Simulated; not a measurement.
A periodic structure is given below.

```
Ga P As
1.0
     3.92966    0.00000    0.00000
    -1.96483    3.40318    0.00000
     0.00000    0.00000   19.26150
Ga P As
6 3 3
Direct
  0.00000 0.00000 0.00239
  0.33333 0.66667 0.16419
  0.66667 0.33333 0.33572
  0.00000 0.00000 0.49752
  0.33333 0.66667 0.66905
  0.66667 0.33333 0.83086
  0.33333 0.66667 0.04162
  0.00000 0.00000 0.37495
  0.66667 0.33333 0.70828
  0.66667 0.33333 0.20847
  0.33333 0.66667 0.54181
  0.00000 0.00000 0.87514
```

Characterise the structure given above.

The structure is one of Ga$_{2}$AsP. It is rhombohedral (trigonal R), space group R3m (No. 160). Cell content 6 Ga, 3 As, 3 P; Z = 3. P bonds to four Ga in a tetrahedral arrangement at 2.36 to 2.39 Å. Each As atom has four Ga in a tetrahedral arrangement at 2.42 to 2.45 Å around it. Ga takes two kinds of site: 3a with three P and one As in a tetrahedral arrangement (2.39 Å to P, 2.45 Å to As); 3a with three As and one P in a tetrahedral arrangement (2.42 Å to As, 2.36 Å to P). The bonds build a three-dimensional framework.

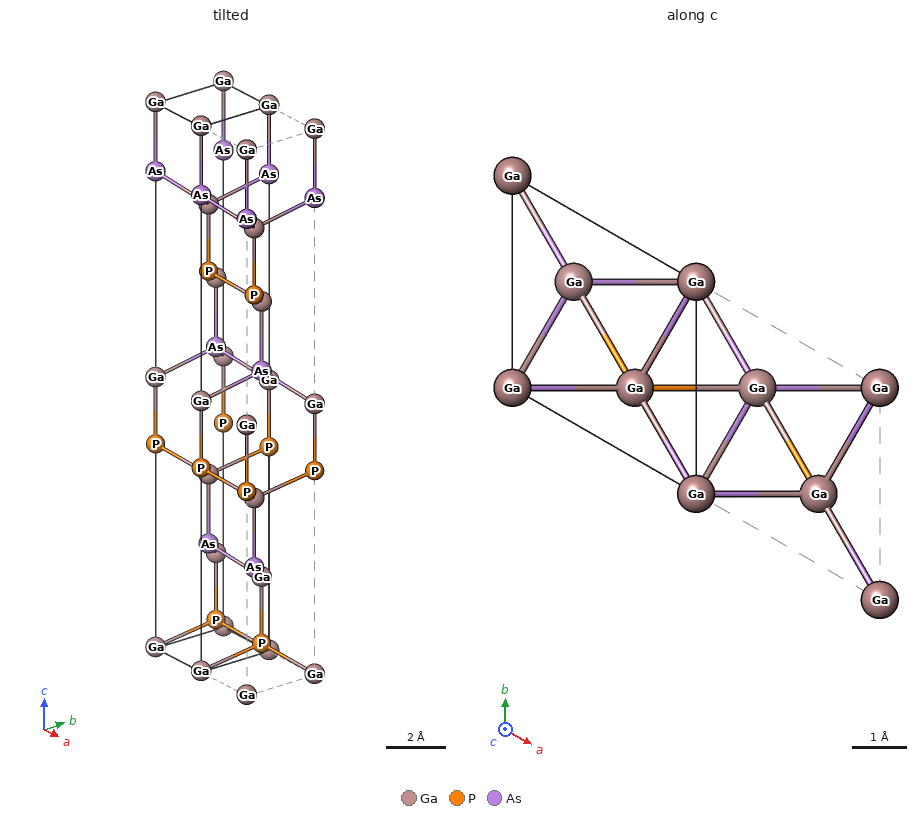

This ball-and-stick model is shown slightly off an axis and along the c axis. The conventional unit cell (solid box) is repeated to 2×1×1 cells.

Provenance: a structure listed in the Materials Project. This is the structure after a relaxation with the program, DFT r2SCAN, scalar-relativistic, plane waves, PAW.

A run of the r2SCAN cell relaxation behind this (4 atoms in its input) took 2.6 min on one thread of Intel Xeon 6975P-C (Granite Rapids), with a peak memory of 0.9 GiB. Command: `dft run input.yaml --threads 1 --pin off --max-ram 2560MiB --backend cpu --events-out ev --progress --plain --runs-dir out`. The host was shared, and the program was a development build.
